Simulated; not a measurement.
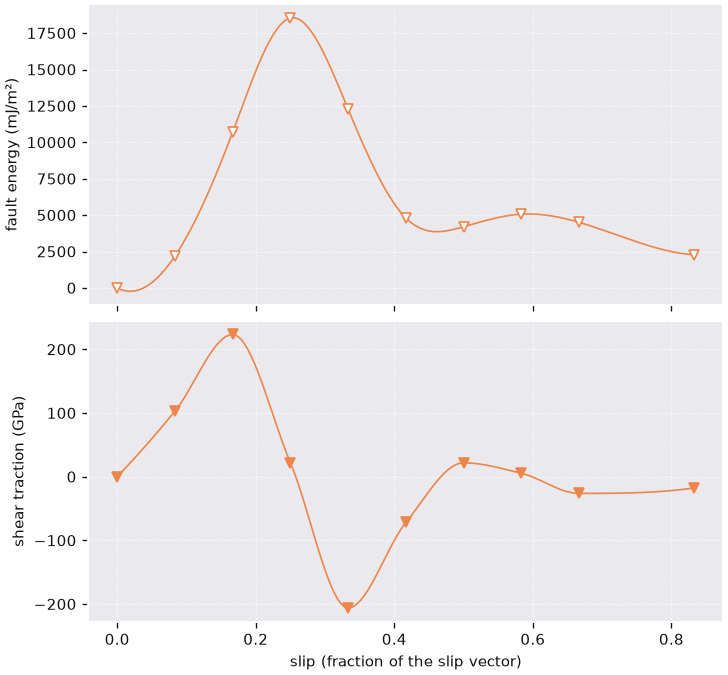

The plot gives the computed fault energy and shear traction against slip for Ta₂O₅, space group C2 (No. 5).

Starting cell:
```
CELL_PARAMETERS angstrom
-2.96215 2.53804 -0.01669
-2.96215 -2.53804 -0.01669
0.56667 0.00000 10.20793
ATOMIC_POSITIONS crystal
Ta 0.91491 0.99515 0.73007
Ta 0.41491 0.49515 0.23007
Ta 0.50485 0.58509 0.93783
Ta 0.00485 0.08509 0.43783
O 0.69255 0.10158 0.90969
O 0.19255 0.60158 0.40969
O 0.23689 0.36621 0.06211
O 0.73689 0.86621 0.56211
O 0.97760 0.52240 0.83395
O 0.47760 0.02240 0.33395
O 0.13379 0.26311 0.60579
O 0.63379 0.76311 0.10579
O 0.39842 0.80745 0.75821
O 0.89842 0.30745 0.25821
```

How it was computed, with an electronic-structure code: rigid slide of a crystal across a plane by tilting cell vector c, one fault a cell, unrelaxed, by plane-wave density functional theory with PAW datasets, free energies less that of the undisturbed cell; scalar-relativistic. Level: PBEsol, no spin polarisation.

```
          setting                                       value
      wave cutoff                                      420 eV
           k mesh                                       7×7×3
      occupations                                    Gaussian
   smearing width                                     0.05 eV
          k shift                      (0, 0, 0) (mesh steps)
            start                                     relaxed
height of the cut               0 (fraction of cell vector c)
      slip vector  (1, 1) (multiples of cell vectors a and b)
```

### How high is the barrier to slip, and is there a metastable fault?

The highest fault energy among the points, a lower bound to the barrier to rigid slip along this vector, is 18500 mJ/m² at slip 0.25; a local minimum of 4200 mJ/m² at slip 0.5 lies on this line, which needn't make it a metastable fault.

### Read off the course of the shear traction.

It goes from 0 GPa at slip 0.0000 to −18 GPa at 0.8333, not monotonically, with a high of 223 GPa at 0.1667 and a low of −206 GPa at 0.3333.

Limits of the calculation: atoms far too close at some points of the scan; odd k mesh can miss points on the zone edge.

The computed values:

```tsv
slip (fraction of the slip vector)	fault energy (mJ/m²)	shear traction (GPa)
0.0000	0.0	0
0.0833	2187.4	103
0.1667	10703.6	223
0.2500	18543.1	22
0.3333	12279.8	-206
0.4167	4802.8	-72
0.5000	4202.3	22
0.5833	5067.5	5
0.6667	4504.4	-26
0.8333	2272.3	-18
```

Time and hardware: 10 of the runs behind this (PBEsol single point; inputs of 14 atoms) took 23 to 40 s of wall time each (median 32 s), on 2 threads of Intel Xeon Platinum 8488C (Sapphire Rapids). Launch command: `dft run input.yaml --threads 2 --pin off --max-ram 5120MiB --backend cpu --events-out ev --progress --plain --runs-dir out`. The hosts were shared, and the program was a development build.
